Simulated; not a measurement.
Input

```
crystal:
  lattice:
    - [3.9827722569, 0.0, 0.0]
    - [0.0, 3.9827722569, 0.0]
    - [0.0, 0.0, 4.9411]
  atoms:
    - { symbol: Zn, position: [0.0, 0.0, 0.0] }
    - { symbol: Zn, position: [0.5, 0.5, 0.0] }
    - { symbol: Se, position: [0.0, 0.5, 0.2796655406] }
    - { symbol: Se, position: [0.5, 0.0, 0.7203344594] }
basis:
  ecutwfc: 520.0
kpoints:
  mp_grid: { grid: [8, 8, 6] }
hamiltonian:
  xc: lda
scf:
  occupations: { method: gaussian, width: 0.05 }
output:
  forces: true
  stress: true
  eigenvalues: true
  write_density: true
  write_potential: true
  elf: true
  volumetric_format: npy
```

Launched as:

```sh
dft run input.yaml --threads 1 --pin off --max-ram 2048MiB --backend cpu --events-out ev --progress --plain --runs-dir out
```

Below, planes, directions and counts refer to the conventional cell (a = 3.98 Å, b = 3.98 Å, c = 4.94 Å, α = 90.00°, β = 90.00°, γ = 90.00°).

Space group P4/nmm; a cell that goes back to a database of computed crystals (as listed there, or changed since), not necessarily the ambient phase; not relaxed (largest force 0.9 eV/Å); computed pressure about 5 GPa in this cell.

Level of theory: DFT LDA, scalar-relativistic, plane waves, PAW.

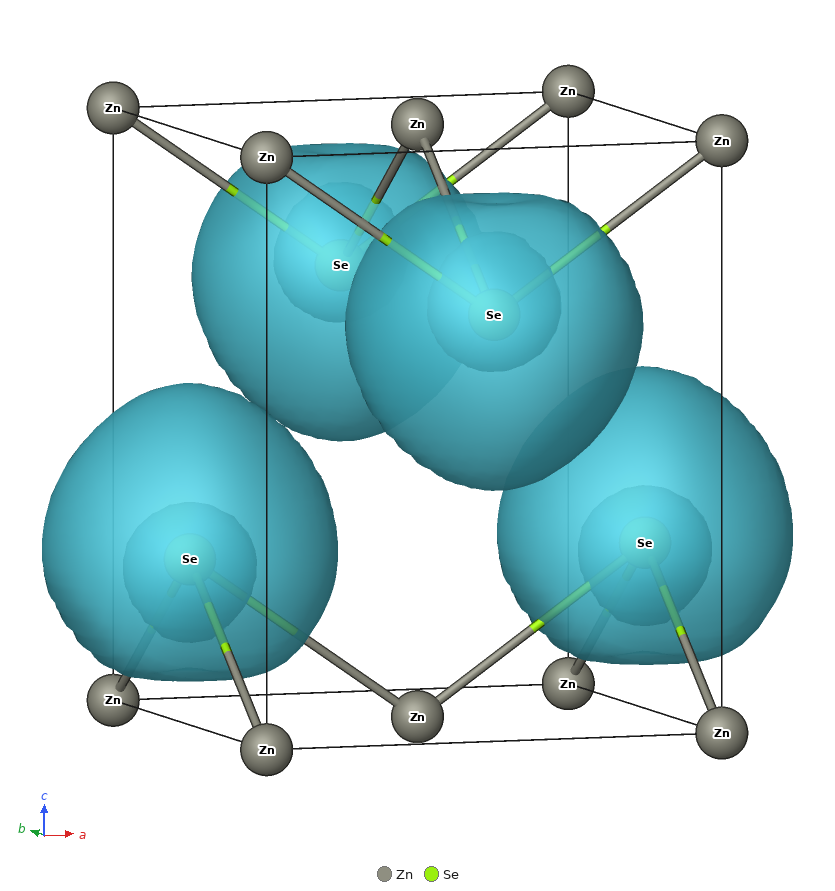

ZnSe. Isosurface of the electron localisation function at 0.65 (cyan), seen slightly off an axis. Only the valence region is drawn (cores and ρ < 0.01 e/Å³ removed). Sticks mark near contacts.

Core electrons are frozen (PAW), and the valence fields are smoothed inside the atomic spheres.

**Where are the electrons localised?**

The ELF exceeds this value in two regions wrapped around Se (the valence shell of each), counted in one cell of 4 atoms. Any copies at cell faces, edges or corners count once.

Values along some short contacts:
Zn–Se (2.42 Å): the ELF is about 0.55 at the midpoint.

**Does the calculation make it a metal, or give it a gap?**

It is gapped, with a Kohn–Sham gap of 1.2 eV on the k-point mesh (the band edges may lie off the mesh, which would make the gap smaller).

Time and hardware: the LDA single point behind this (4 atoms in its input) took 12 s of wall time on one thread of Intel Xeon Platinum 8259CL (Skylake/Cascade Lake), with a peak memory of 0.49 GiB. The host was shared with other jobs. The program was a development build.
